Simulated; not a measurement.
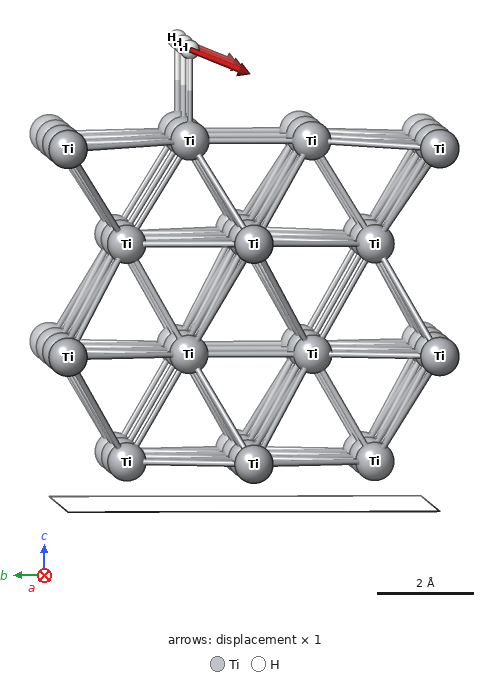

A constrained relaxation of a slab of composition Ti$_{12}$H (cut from the P6/mmm phase). The starting structure is drawn; red arrows show the displacements, at their true length.

A ball-and-stick model of the 3 × 1 repeat of the cell, outlined in the plane, without the vacuum, seen from a free direction.

Case: H put at a top Ti site. The slab is the (1 1 0) face of Ti with H on it. 6 atoms are held fixed.

All numbers below come from DFT PBEsol, scalar-relativistic, plane waves, PAW.

Input
```yaml
crystal:
  lattice:
    - [2.7987936508, 0.0, 0.0]
    - [0.0, 7.8207117913, 0.0]
    - [0.0, 0.0, 25.7729350869]
  atoms:
    - { symbol: Ti, position: [0.0, 0.5, 0.3298033372] }
    - { symbol: Ti, position: [0.5, 0.1666666667, 0.3298033372] }
    - { symbol: Ti, position: [0.5, 0.8333333333, 0.3298033372] }
    - { symbol: Ti, position: [0.0, 0.0, 0.4174008506] }
    - { symbol: Ti, position: [0.5, 0.6666666667, 0.4174008506] }
    - { symbol: Ti, position: [0.5, 0.3333333333, 0.4174008506] }
    - { symbol: Ti, position: [0.0, 0.5, 0.5093261855] }
    - { symbol: Ti, position: [0.5, 0.1660438927, 0.5073500882] }
    - { symbol: Ti, position: [0.5, 0.8339561073, 0.5073500882] }
    - { symbol: Ti, position: [0.0, 0.0, 0.5869084515] }
    - { symbol: Ti, position: [0.5, 0.6638203617, 0.5915491083] }
    - { symbol: Ti, position: [0.5, 0.3361796383, 0.5915491083] }
    - { symbol: H, position: [0.5, 0.6638203617, 0.6660458621] }
basis:
  ecutwfc: 420
kpoints:
  mp_grid: { grid: [10, 4, 1] }
hamiltonian:
  xc: pbesol
scf:
  occupations: { method: gaussian, width: 0.1 }
output:
  forces: true
  eigenvalues: true
relax:
  adjacent_minimum: "off"
  f_tol: 0.03
  max_steps: 70
  constraints: [{ sites: [0, 1, 2, 3, 4, 5] }]
efield:
  axis: 3
  dipole_correction: true
  ramp_width: 0.04
```

Command:
```bash
dft run input.yaml --threads 2 --pin off --max-ram 5120MiB --backend cpu --events-out ev --progress --plain --runs-dir out
```

### Describe the change and its energy.

After 9 geometry steps the energy has fallen by 1.033 eV per cell of the calculation. The largest force component left free by the constraints goes from 0.93 to 0.0046 eV/Å. The atom that moves furthest is H13 (1.38 Å at 68° to the normal (−c side)). Largest moves by element: H 1.38 Å, Ti 0.03 Å. The cell stays as it was. Some distances before and after: Ti12–H13 3.202 → 1.880 Å, Ti8–Ti12 2.546 → 2.592 Å, Ti11–H13 1.920 → 1.880 Å, Ti4–Ti8 3.003 → 2.981 Å. New near contacts form: Ti12–H13 (3.20 → 1.88 Å). The run took 10 min on 2 threads of Intel(R) Xeon(R) Processor @ 2.70GHz (shared host), peak memory 1.3 GiB.

Limits of the set-up: the periodic images lie only 2.8 Å apart, so the values are limited by the cell's size.
